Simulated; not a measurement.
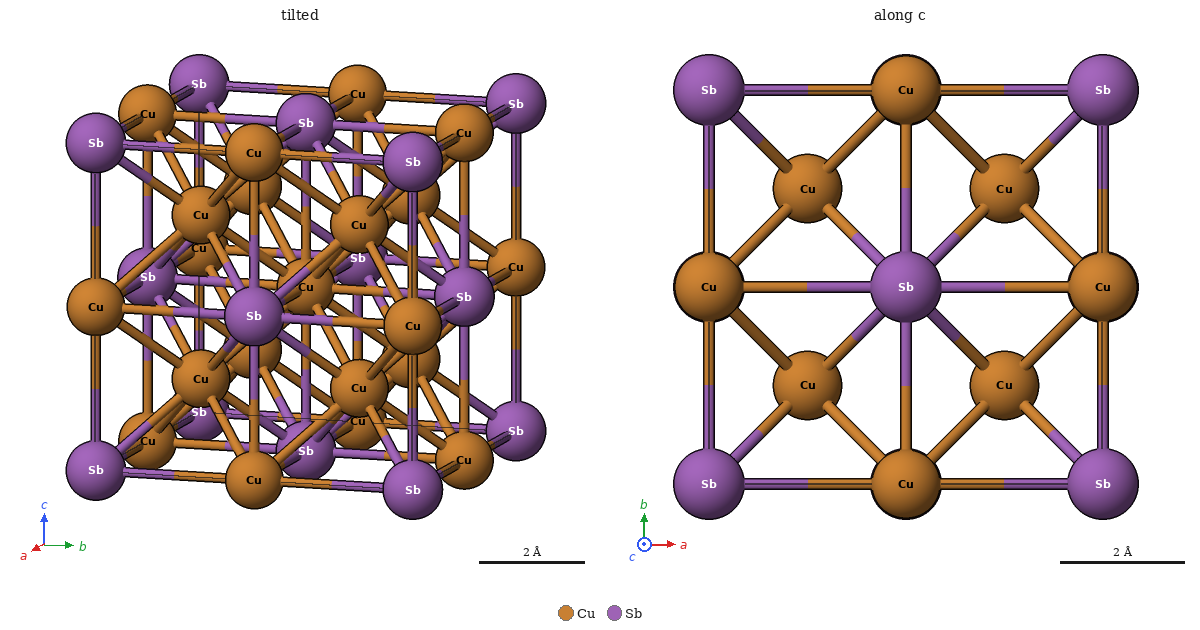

Drawn in the ball-and-stick manner and seen slightly off an axis and along the c axis. Lines trace the edges of the conventional unit cell.

- It has the composition Cu3Sb.
- It belongs to space group Fm-3m (No. 225) and has a face-centred cubic lattice.
- Prototype: D0₃ (BiF₃ or Fe₃Al type).
- Content of the cell: 12 Cu, 4 Sb (Z = 4).
- By contacts within bonding range, the coordination numbers are Cu 8 to 14 (mean 10.0) and Sb 14.

The cell started as a structure listed in the Materials Project. The cell was then strained or its atoms displaced on purpose. The program was used for an electronic-structure calculation on it.

At this level of theory the cell isn't at rest (stretched, at -10 GPa), so its distances can differ from those at equilibrium, the more so the softer the solid.

The PBEsol single point behind this (4 atoms in its input) took 30 s on one thread (processor not recorded). Launch command: `dft run input.yaml --threads 1 --pin off --max-ram 1331MiB --backend cpu --events-out ev --progress --plain --runs-dir out`. The program was a development build.
